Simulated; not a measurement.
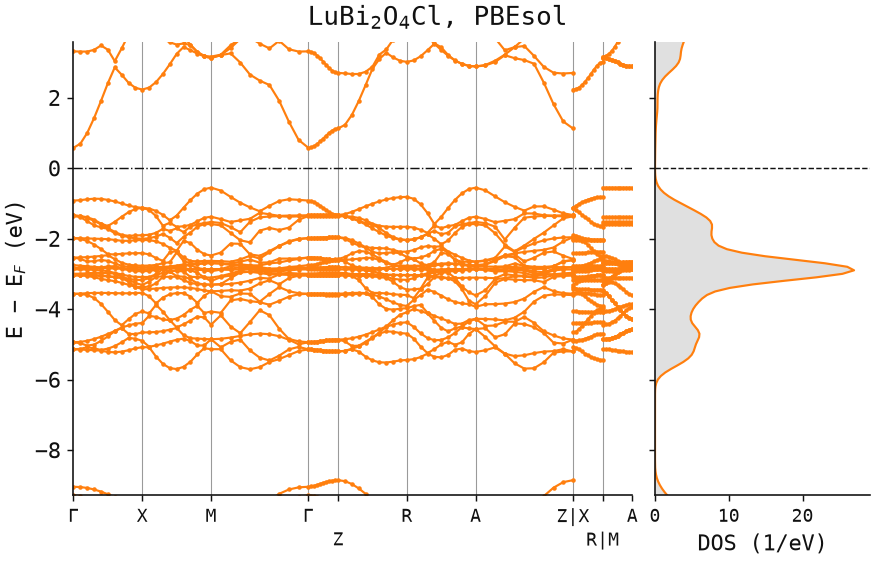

Band structure and density of states. Energies are counted from the Fermi level. The DOS curve is built from the levels of the k mesh with Gaussians 0.55 eV wide, which also blur the band edges; ripples of that width can come from the mesh.

System: LuBi2O4Cl, space group P4/mmm (No. 123), 8 atoms in the cell; a = 3.823 Å, c = 8.856 Å (tetragonal axes).

Computed with an electronic-structure code: PBEsol, built-in PAW, no spin polarisation, no spin-orbit coupling, 7×7×3 k mesh, 420 eV cutoff, Fermi-Dirac smearing of 0.05 eV.

Question: Is there a gap? Give its size, its kind and where the band edges lie.

Answer: The material is gapped. The gap along this path is 1.13 eV and indirect, from the valence-band top at M to the conduction-band bottom at Γ; the smallest direct gap is 1.50 eV, at Γ.

Question: How many bands meet at the valence-band top?

Answer: The top valence level at M is a single band, not degenerate (spin aside).

Question: Where is the tallest peak of the filled states in the window?

Answer: Within the window shown, the tallest peak of the filled states lies 2.3 eV under the valence-band top, at about 27 states per eV and cell.

Question: How much do the top valence band and the lowest conduction band disperse along the path?

Answer: The top valence band spans 1.0 eV and the lowest conduction band 3.0 eV.

Question: What are the direct gaps at R, A and Z?

Answer: The direct gaps are 3.83 eV at R, 3.44 eV at A and 2.46 eV at Z.

Spin-orbit coupling is left out, which matters for Bi and Lu. The PAW data sets were made with another functional. Semilocal functionals put the filled 4f levels of Lu too high.

Timing: the PBEsol band structure behind this (8 atoms in its input) took 13 s (wall time) on 4 threads of Arm Neoverse V2. Command: `dft run input.yaml --threads 4 --pin off --max-ram 11264MiB --backend cpu --events-out ev --progress --plain --runs-dir out`. The host was shared with other jobs. The program was a development build.
